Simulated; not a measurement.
**Geometry relaxation, with input and output: C$_{9}$O (part 2 of 3)**

The same run, continued: C$_{9}$O (slab, 10 atoms in the cell); DFT PBE+D3(BJ), scalar-relativistic, plane waves, PAW, no spin polarisation; cutoff 420 eV, 12×12×1 k-mesh, Gaussian smearing of 0.1 eV. The structure derives from an entry of the Crystallography Open Database. The input holds or restrains some coordinates. It belongs to a series of runs on one base structure; here: CO put at a bridge C-C site.

Geometry of the input (Å; fractional positions):
```
2.4650  0.0000  0.0000
-1.2325  2.1347  0.0000
0.0000  0.0000  30.2577
C  0.0000  0.0000  0.2809
C  0.6667  0.3333  0.2809
C  0.0000  0.0000  0.3923
C  0.3333  0.6667  0.3923
C  0.0000  0.0000  0.5036
C  0.6667  0.3333  0.5036
C  0.0000  0.0000  0.6150
C  0.3333  0.6667  0.6150
C  0.1667  0.3333  0.6612
O  0.1667  0.3333  0.6992
```

**What the program printed, continued**
```
relax step  16: F+E_penalty+E_count = -2822.55088593 eV  Δ(F+E_penalty+E_count) = -3.284e-1 eV  max|allowed force component| = 2.941e0 eV/Å  Δτ_max = 0.1949 Å  (7 SCF iters, dr2 threshold 1.00e-4 eV, accepted)
SCF 17 converged in 6 iterations: F = -2822.991288 eV  dr2 = 6.66e-6
relax step  17: F+E_penalty+E_count = -2822.99128762 eV  Δ(F+E_penalty+E_count) = -4.404e-1 eV  max|allowed force component| = 3.477e0 eV/Å  Δτ_max = 0.1943 Å  (6 SCF iters, dr2 threshold 1.00e-4 eV, accepted)
SCF 18 converged in 7 iterations: F = -2823.350322 eV  dr2 = 1.93e-6
relax step  18: F+E_penalty+E_count = -2823.35032204 eV  Δ(F+E_penalty+E_count) = -3.590e-1 eV  max|allowed force component| = 3.064e0 eV/Å  Δτ_max = 0.1945 Å  (7 SCF iters, dr2 threshold 1.00e-4 eV, accepted)
SCF 19 converged in 6 iterations: F = -2823.669654 eV  dr2 = 7.86e-6
relax step  19: F+E_penalty+E_count = -2823.66965405 eV  Δ(F+E_penalty+E_count) = -3.193e-1 eV  max|allowed force component| = 1.837e0 eV/Å  Δτ_max = 0.1946 Å  (6 SCF iters, dr2 threshold 1.00e-4 eV, accepted)
SCF 20 converged in 6 iterations: F = -2823.896211 eV  dr2 = 6.05e-6
relax step  20: F+E_penalty+E_count = -2823.89621073 eV  Δ(F+E_penalty+E_count) = -2.266e-1 eV  max|allowed force component| = 1.235e0 eV/Å  Δτ_max = 0.1963 Å  (6 SCF iters, dr2 threshold 1.00e-4 eV, accepted)
SCF 21 converged in 6 iterations: F = -2823.986863 eV  dr2 = 2.00e-5
relax step  21: F+E_penalty+E_count = -2823.98686291 eV  Δ(F+E_penalty+E_count) = -9.065e-2 eV  max|allowed force component| = 6.203e-1 eV/Å  Δτ_max = 0.2000 Å  (6 SCF iters, dr2 threshold 1.00e-4 eV, accepted)
SCF 22 converged in 6 iterations: F = -2824.038551 eV  dr2 = 4.54e-5
relax step  22: F+E_penalty+E_count = -2824.03855071 eV  Δ(F+E_penalty+E_count) = -5.169e-2 eV  max|allowed force component| = 2.929e-1 eV/Å  Δτ_max = 0.2000 Å  (6 SCF iters, dr2 threshold 9.71e-5 eV, accepted)
SCF 23 converged in 7 iterations: F = -2824.071206 eV  dr2 = 6.71e-7
relax step  23: F+E_penalty+E_count = -2824.07120596 eV  Δ(F+E_penalty+E_count) = -3.266e-2 eV  max|allowed force component| = 1.333e-1 eV/Å  Δτ_max = 0.2000 Å  (7 SCF iters, dr2 threshold 1.91e-5 eV, accepted)
SCF 24 converged in 8 iterations: F = -2824.089818 eV  dr2 = 3.42e-8
relax step  24: F+E_penalty+E_count = -2824.08981836 eV  Δ(F+E_penalty+E_count) = -1.861e-2 eV  max|allowed force component| = 6.004e-2 eV/Å  Δτ_max = 0.1903 Å  (8 SCF iters, dr2 threshold 3.68e-6 eV, accepted)
SCF 25 converged in 12 iterations: F = -2824.102410 eV  dr2 = 4.10e-11
relax step  25: F+E_penalty+E_count = -2824.10241021 eV  Δ(F+E_penalty+E_count) = -1.259e-2 eV  max|allowed force component| = 1.385e-1 eV/Å  Δτ_max = 0.1945 Å  (12 SCF iters, accepted)
SCF 26 converged in 9 iterations: F = -2824.108445 eV  dr2 = 5.36e-9
relax step  26: F+E_penalty+E_count = -2824.10844462 eV  Δ(F+E_penalty+E_count) = -6.034e-3 eV  max|allowed force component| = 1.558e-1 eV/Å  Δτ_max = 0.1935 Å  (9 SCF iters, dr2 threshold 3.89e-6 eV, accepted)
SCF 27 converged in 6 iterations: F = -2824.110381 eV  dr2 = 2.14e-5
relax step  27: F+E_penalty+E_count = -2824.11038134 eV  Δ(F+E_penalty+E_count) = -1.937e-3 eV  max|allowed force component| = 5.406e-2 eV/Å  Δτ_max = 0.1427 Å  (6 SCF iters, dr2 threshold 2.43e-5 eV, accepted)
SCF 28 converged in 9 iterations: F = -2824.110493 eV  dr2 = 1.15e-10
relax step  28: F+E_penalty+E_count = -2824.11049257 eV  Δ(F+E_penalty+E_count) = -1.112e-4 eV  max|allowed force component| = 4.186e-2 eV/Å  Δτ_max = 0.0334 Å  (9 SCF iters, accepted)
SCF 29 converged in 8 iterations: F = -2824.110652 eV  dr2 = 2.41e-10
relax step  29: F+E_penalty+E_count = -2824.11065156 eV  Δ(F+E_penalty+E_count) = -1.590e-4 eV  max|allowed force component| = 1.628e-2 eV/Å  Δτ_max = 0.0217 Å  (8 SCF iters, accepted)
SCF 30 converged in 7 iterations: F = -2824.110969 eV  dr2 = 1.63e-8
relax step  30: F+E_penalty+E_count = -2824.11096902 eV  Δ(F+E_penalty+E_count) = -3.175e-4 eV  max|allowed force component| = 4.736e-2 eV/Å  Δτ_max = 0.0610 Å  (7 SCF iters, accepted)
SCF 31 converged in 9 iterations: F = -2824.111372 eV  dr2 = 4.72e-10
relax step  31: F+E_penalty+E_count = -2824.11137204 eV  Δ(F+E_penalty+E_count) = -4.030e-4 eV  max|allowed force component| = 1.309e-1 eV/Å  Δτ_max = 0.1495 Å  (9 SCF iters, accepted)
SCF 32 converged in 5 iterations: F = -2824.111749 eV  dr2 = 4.00e-6
relax step  32: F+E_penalty+E_count = -2824.11174892 eV  Δ(F+E_penalty+E_count) = -3.769e-4 eV  max|allowed force component| = 9.730e-2 eV/Å  Δτ_max = 0.0504 Å  (5 SCF iters, dr2 threshold 1.71e-5 eV, accepted)
SCF 33 converged in 8 iterations: F = -2824.111275 eV  dr2 = 1.53e-8
relax step  33: F+E_penalty+E_count = -2824.11127521 eV  Δ(F+E_penalty+E_count) = +4.737e-4 eV  max|allowed force component| = 8.713e-2 eV/Å  Δτ_max = 0.1869 Å  (8 SCF iters, dr2 threshold 5.23e-6 eV, rejected (line search))
iter 1 solved again at ethr=1.03e-3 eV; its pass at ethr=3.10e-3 eV (dr2=4.31e-1 eV) is discarded
SCF iter   1: F=—  HF=-2824.239837 eV  |F-HF|=—  |Δ(HF+E_count)|=         —  Δρ=2.64e-2  dr2=4.45e-1  ethr=1.03e-3  p=-0.044 e·Å  D=-5.05e-2 V/Å  ΔV_dip=1.53 eV  dr2_dipole=2.05e-3  V_vac-E_F(+/−)=5.82/4.29 eV  ⟨swp⟩=1.1  Hψ=6024  notcnv=0  defer=99
efield: sawtooth ramp at fractional position 0.9701 (handed on by an earlier solve), width 0.0400; the density the first Hamiltonian is built on has a dipole p = -0.044 e·Å; the dipole correction subtracts the counter field D = -5.05e-2 V/Å, which shifts the + side's vacuum level by +1.53 eV against the − side's; the planar-averaged density in the ramp window peaks in size at 4.8e-6 e/Å³
preconditioner: auto → LDOS  [metal: Δε(μ)=0.028 eV  Ē_g=15.017 eV  σ=0.100 eV  W_gap=0.16  n_scr=20 (ndim 8)  ℏωp=19.0 eV  f_vac=0.417  D(μ)=0.65/eV (n_scr^D=8)  β→1.0]
SCF iter   2: F=—  HF=-2824.147079 eV  |F-HF|=—  |Δ(HF+E_count)|=   9.28e-2  Δρ=9.26e-3  dr2=1.04e-1  ethr=1.03e-3  p=-0.046 e·Å  D=-5.27e-2 V/Å  ΔV_dip=1.59 eV  dr2_dipole=3.44e-3  V_vac-E_F(+/−)=5.88/4.28 eV  ⟨swp⟩=2.9  Hψ=2448  notcnv=0  defer=99
SCF iter   3: F=—  HF=-2824.114640 eV  |F-HF|=—  |Δ(HF+E_count)|=   3.24e-2  Δρ=2.78e-3  dr2=1.44e-2  ethr=2.48e-4  p=-0.044 e·Å  D=-4.96e-2 V/Å  ΔV_dip=1.50 eV  dr2_dipole=2.71e-4  V_vac-E_F(+/−)=5.79/4.29 eV  ⟨swp⟩=2.1  Hψ=2723  notcnv=0  defer=139
SCF iter   4: F=—  HF=-2824.112252 eV  |F-HF|=—  |Δ(HF+E_count)|=   2.39e-3  Δρ=7.00e-4  dr2=9.44e-4  ethr=3.42e-5  p=-0.045 e·Å  D=-5.11e-2 V/Å  ΔV_dip=1.55 eV  dr2_dipole=5.50e-7  V_vac-E_F(+/−)=5.84/4.29 eV  ⟨swp⟩=2.0  Hψ=2292  notcnv=0  defer=143
SCF iter   5: F=—  HF=-2824.112085 eV  |F-HF|=—  |Δ(HF+E_count)|=   1.67e-4  Δρ=1.28e-4  dr2=2.60e-5  ethr=2.25e-6  p=-0.045 e·Å  D=-5.07e-2 V/Å  ΔV_dip=1.53 eV  dr2_dipole=1.78e-7  V_vac-E_F(+/−)=5.82/4.29 eV  ⟨swp⟩=2.0  Hψ=1602  notcnv=0  defer=143
SCF iter   6: F=—  HF=-2824.112120 eV  |F-HF|=—  |Δ(HF+E_count)|=   3.43e-5  Δρ=5.28e-5  dr2=3.72e-6  ethr=6.18e-8  p=-0.045 e·Å  D=-5.06e-2 V/Å  ΔV_dip=1.53 eV  dr2_dipole=1.44e-7  V_vac-E_F(+/−)=5.82/4.29 eV  ⟨swp⟩=2.0  Hψ=2099  notcnv=0  defer=140
SCF iter   7: F=—  HF=-2824.112119 eV  |F-HF|=—  |Δ(HF+E_count)|=   6.53e-7  Δρ=1.09e-5  dr2=2.32e-7  ethr=8.86e-9  p=-0.045 e·Å  D=-5.07e-2 V/Å  ΔV_dip=1.53 eV  dr2_dipole=8.90e-8  V_vac-E_F(+/−)=5.82/4.29 eV  ⟨swp⟩=2.0  Hψ=1860  notcnv=0  defer=140
SCF iter   8: F=-2824.112119 eV  HF=-2824.112119 eV  |F-HF|=3.78e-10  |Δ(HF+E_count)|=   1.42e-7  Δρ=2.54e-6  dr2=1.85e-8  ethr=2.38e-10  p=-0.045 e·Å  D=-5.07e-2 V/Å  ΔV_dip=1.53 eV  dr2_dipole=7.25e-9  V_vac-E_F(+/−)=5.82/4.29 eV  ⟨swp⟩=18.5  Hψ=10726  notcnv=0
SCF 34 converged in 8 iterations: F = -2824.112119 eV  dr2 = 1.85e-8
relax step  34: F+E_penalty+E_count = -2824.11211904 eV  Δ(F+E_penalty+E_count) = -3.701e-4 eV  max|allowed force component| = 1.503e-2 eV/Å  Δτ_max = 0.0428 Å  (8 SCF iters, accepted)
```

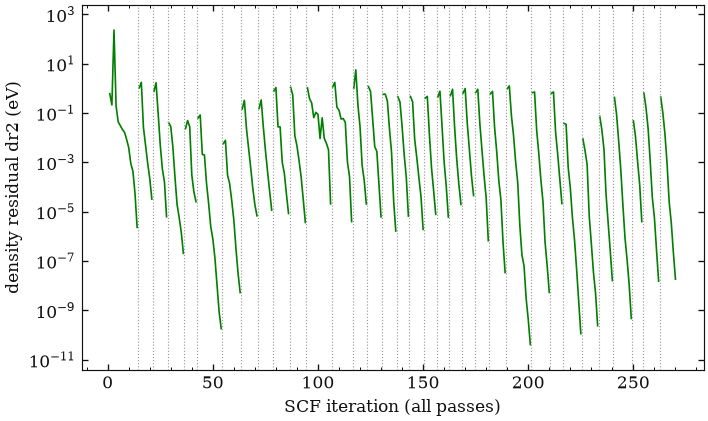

Fig. 1: Convergence of the self-consistent field: density residual dr2 against the SCF iteration. The dotted lines part the SCF passes of the relaxation: geometry steps, rejected trials and re-solves on a re-selected basis. The 34 passes take 5 to 14 iterations each, 270 in all.

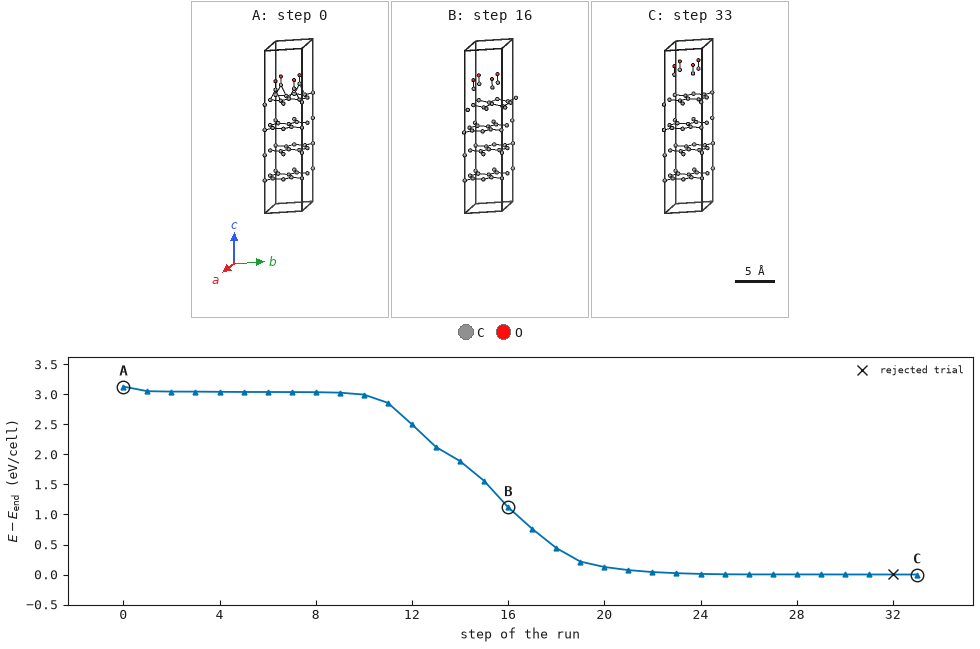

Fig. 2: Frames of the restrained relaxation (ball-and-stick view of the 2 × 2 repeat of the cell, with the vacuum cut short, seen slightly off an axis) above the curves, on which the letters mark them (the first geometry is step 0 here and step 1 in the log).

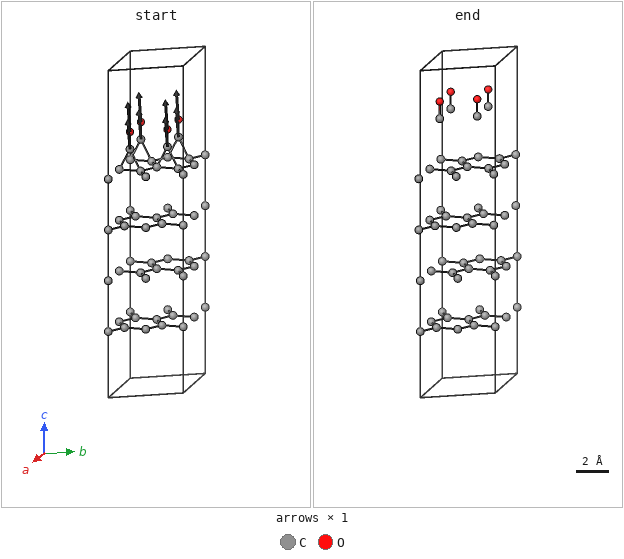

Fig. 3: Before (left) and after (right) the restrained relaxation, at one scale (ball-and-stick view of the 2 × 2 repeat of the cell, with the vacuum cut short, seen slightly off an axis). The black arrows give the displacements, at true length. The atom that moves furthest is C9 (2.02 Å). Largest moves by element: C 2.02 Å, O 2.00 Å. The cell doesn't change. Among the contacts that change: C8–C9 1.570 → 3.479 Å, C7–C9 1.570 → 3.461 Å, C9–O10 1.150 → 1.134 Å. Near contacts open: C7–C9 (1.57 → 3.46 Å), C8–C9 (1.57 → 3.48 Å). The energy falls by 3.132 eV per cell of the calculation in 33 geometry steps. Largest force component: 4 eV/Å at the start, 0.015 eV/Å at the end. The line search rejected the trial step at point 32 (counted from 0) and went back. (Atoms are counted from 1 in the order of the input.)

```
WARN: The output density's exchange-correlation potential varies sharply where the density is thin. Do not read a vacuum level from v_tot or v_xc, or from such a field of the output density. On a cell that repeats whose density bears no net charge and no dipole along the vacuum's axis use v_es (v_loc + v_h of the components); under efield.dipole_correction with no amplitude use v_es + v_field, which holds any external_charges[].barrier, or the levels of the report's work_function block, which leave it out; under a non-zero efield.amplitude the vacuum is tilted and has no level; on a cell that repeats and bears such a dipole with no correction it is tilted too, and efield.dipole_correction with no amplitude gives each side of its ramp a level where efield: is served; in a cell that repeats whose density bears a net charge (total_charge, or a fill off its count) it is curved and has none; of a slab under crystal.periodic whose density bears no net charge use v_es, which has a level on each side, short of where the two are joined; of another it falls or rises all the way out and has none; of a slab beside external_charges read slab_vacuum_level instead, which it has where they leave it neutral. The grid or the basis barely resolves most such structure, and the values can differ between equally converged runs; as a rule a tighter scf.convergence.dr2_threshold does not remove it. Where the density itself ripples (under the LDA too) a higher basis.ecutwfc lessens it. The files hold the spikes' plane waves up to the density's cutoff. Files: v_tot_of_output_density and the like, and their columns of v_z.tsv (output.write_potential); v_xc_of_output_density and the like, and their columns of v_comp_z.tsv (output.write_potential_components). Measured: with its Gaussian average of σ = 0.25 Å subtracted twice, the exchange-correlation potential is over 0.1 eV at 20 of the grid points where the equally averaged density (valence and model cores) is under 1e-3 e/Å³, and 0.128 eV at the most among them, at an averaged density of 5.7e-8 e/Å³. The input density's (outcome.potential() and, of a run that writes arrays, v_tot and v_xc) is over 0.1 eV, so measured, at 98 points of its own thin density, 0.155 eV at the most. See output.write_potential in the manual, Limitations
SCF converged after 8 iterations
Free energy (F): -2824.112119 eV
Harris-Foulkes:  -2824.112119 eV  (|F-HF|=3.78e-10)
Internal energy: -2824.108617 eV  (E = F + TS)
E sigma→0 (E₀):  -2824.110368 eV
Entropy (-TS):   -0.003502 eV (-0.350 meV/atom)
Fermi energy:    1.503616 eV
Dipole field:    D = -0.050791 V/Å  (p = -0.044691 e·Å, saw-weighted, corrected)
Work function:   Φ+ = 5.8250 eV   Φ− = 4.2881 eV
Levels:          The Fermi level and band energies are counted from a zero that moves with the ramp; work functions are not
--- Per-component energies (eV) ---
  E_band       = -324.846828
  E_kinetic    = 987.209736
  E_local      = -28141.432509  (includes V_loc(G=0)·N_el)
  E_nonlocal   = 296.904271
  E_hartree    = 13626.268372
  E_xc         = -503.100797
  E_vxc        = -625.294317  (∫ρ·V_xc dr)
  E_paw        = -1052.001346  (= ΣΔE_a)
  E_vpaw       = -96.705274  (= ΣTr[D̂ρ^β])
  E_aug_tail   = 0.002501  (compensation charges beyond the density's cutoff)
  E_efield     = 0.001135  (sawtooth field / dipole correction)
  E_vefield    = 1.932691  (∫n·V_field dr)
  E_ewald      = 11963.417764
  E_disp       = -1.377745  (pairwise vdW)
  E_smearing   = -0.003502  (= −TS)
  E_closure    = -0.000000  (closes the sum)
  Σ components = -2824.112119   (vs F -2824.112119, Δ=0.00e0)
--- Forces (eV/Å), atoms counted from 1 ---
  atom   1  C      0.00000000     0.00068139     0.00991329
  atom   2  C      0.00000000    -0.00005139    -0.01200403
  atom   3  C      0.00000000     0.00123587    -0.00178802
  atom   4  C      0.00000000    -0.00235691     0.00273179
  atom   5  C      0.00000000    -0.00208982     0.00089371
  atom   6  C      0.00000000     0.00222615     0.00248487
  atom   7  C      0.00000000     0.00790862    -0.00380927
  atom   8  C      0.00000000    -0.00815585     0.00156320
  atom   9  C      0.00000000     0.00181856    -0.01503302
  atom  10  O      0.00000000    -0.00126545     0.01501418
  max |Σ_I F_I| component: 4.88e-5 eV/Å
--- Band table (eV; the first three rows and the last of 43) ---
  k-point 0: bands = ["-23.5484", "-18.0898", "-17.9786", "-17.8808", "-17.6157", "-9.0240", "-6.7755", "-6.2762", "-5.7204", "-5.2796", "-4.7672", "-2.3586", "-2.3577", "-1.5126", "-1.5126", "-1.4995", "-1.4992", "-1.4478", "-1.4474", "-1.1570", "-1.1489", "5.0945", "6.2499", "6.5937", "7.0834", "7.7175", "8.1919", "8.6505", "8.6513", "9.3383", "9.7638"]
  k-point 1: bands = ["-23.4627", "-17.9247", "-17.8144", "-17.7177", "-17.4521", "-8.8999", "-6.5755", "-6.0821", "-5.5489", "-5.1400", "-4.7423", "-2.5542", "-2.4381", "-2.1679", "-2.1496", "-2.0992", "-1.8539", "-1.8376", "-1.8008", "-1.7868", "-1.4958", "5.3157", "6.4625", "6.8079", "7.3032", "7.8660", "8.2165", "8.4181", "8.5293", "9.5493", "9.8925"]
```

Time and hardware: the PBE+D3(BJ) relaxation behind this (10 atoms in its input) took 5.5 min on 2 threads of AMD EPYC 7R43 (Zen 3), with a peak memory of 0.66 GiB. Command: `dft run input.yaml --threads 2 --pin off --max-ram 5120MiB --backend cpu --events-out ev --progress --plain --runs-dir out`. The host was shared, so the time is rough. The program was a development build.
